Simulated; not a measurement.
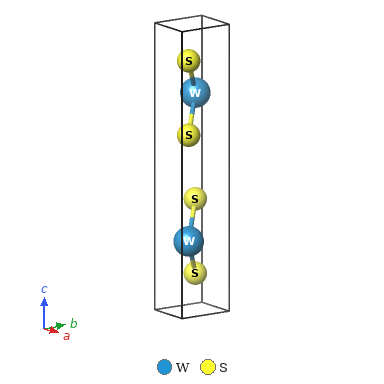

System: substitution (removed W, added Ta) in WS₂. The picture shows the cell.

The given structure:
```xyz
6
Lattice="3.1541 0.0000 0.0000 -1.5770 2.7315 0.0000 0.0000 0.0000 12.1448" Properties=species:S:1:pos:R:3 pbc="T T T"
W     0.0000    1.8210    9.1086
W     1.5771    0.9105    3.0362
S     0.0000    1.8210    1.4610
S     1.5771    0.9105    7.5334
S     0.0000    1.8210    4.6114
S     1.5771    0.9105   10.6838
```

How it was computed, with an electronic-structure code: charge states of a point defect in a periodic supercell, each relaxed, energies over the elements' standard states with the Fermi level at the host's valence band top, point-charge and potential alignment terms added, no band filling term, levels over that top; plane waves with PAW datasets; energies extrapolated to zero smearing. Level: PBE with D3(BJ), allowed.

- host atoms in supercell: 42
- wave cutoff: 420 eV
- k mesh: 2×2×2
- occupations: Gaussian
- smearing width: 0.01 eV
- k shift: (0, 0, 0) (mesh steps)
- start displacement: 0 Å
- defect kind: substitution
- removed element: W
- added element: Ta
- defect place: (0.3333, 0.6667, 0.75) (fraction of the host cell vector)
- host gap: 0.884 eV
- static dielectric xx yy zz: (14.17, 14.17, 6.65)

What does the calculation give for the formation energy of each charge state against the Fermi level?

Charge −1 is the lowest at every Fermi level in the gap, so no transition level lies inside it. The lowest state is −1 at the valence band top, −1 at mid-gap and −1 at the conduction band bottom, 0.88 eV higher. With the Fermi level at mid-gap the formation energy is −1.1 eV against the elements' standard states.

| charge | formation energy with the Fermi level at the valence band top (eV) |
| --- | --- |
| +1 | 0.02 |
| 0 | −0.61 |
| −1 | −0.66 |

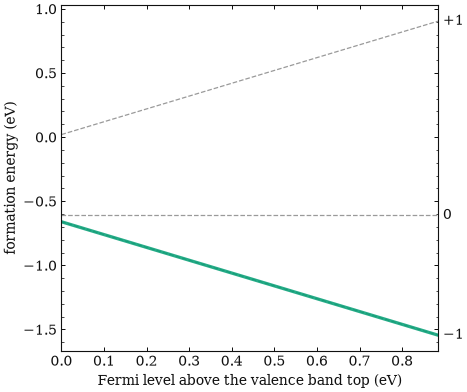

The thick line follows the lowest charge state; the axis spans the host's computed gap.

Limits of the calculation: charged cell in a neutralising background; coarse k mesh; fractional moment from partly filled bands; narrow smearing for a metal; potential alignment in doubt; small supercell; symmetry that the supercell leaves at the site kept.

Wall times with 42 atoms in the input: PBE+D3(BJ) single point, 20 s; PBE+D3(BJ) relaxation (3 runs), 51 s to 3.1 min each. They ran on 4 threads of Arm Neoverse V1. Launch command: `dft run input.yaml --threads 4 --pin off --max-ram 6144MiB --backend cpu --events-out ev --progress --plain --runs-dir out`. This isn't a like-for-like benchmark. The machines were shared, so the times are rough. The program was a development build.
